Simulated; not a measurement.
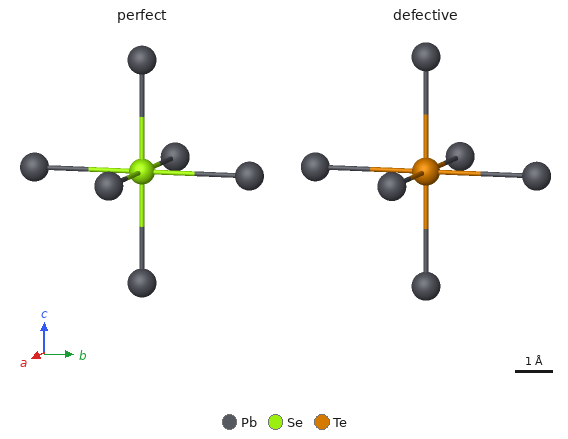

Left: perfect PbSe. Right: the same region with one point defect, after relaxing the atoms in a supercell of 54 sites. Style: ball-and-stick. Shown: the atoms within 3.8 Å of one point, slightly off an axis.

Level of theory: DFT, PBE, plane-wave PAW, default files, scalar-relativistic. Settings: plane-wave cutoff 420 eV; k-point mesh 2 × 2 × 2; occupations fermi dirac; smearing width 0.01 eV; no spin polarisation. The axes drawn are those of the host's conventional cell.

**What kind of defect was made?**

A selenium atom is replaced by tellurium.

The charge state of the cell is 0.

**What does the relaxation do around it?**

In the host the Se atom has 6 Pb at 3.06 Å; the Te atom ends with 6 Pb at 3.15 Å. Of the host's atoms, a lead atom moves furthest from its site, by 0.09 Å. Relaxing the atoms from the host's sites lowers the energy by 0.15 eV.

Time and hardware: the run behind this (54 atoms in its input) took 4.8 min (wall time) on 4 threads of Arm Neoverse V2, with a peak memory of 7.7 GiB. The machine was shared, and the program was a development build.
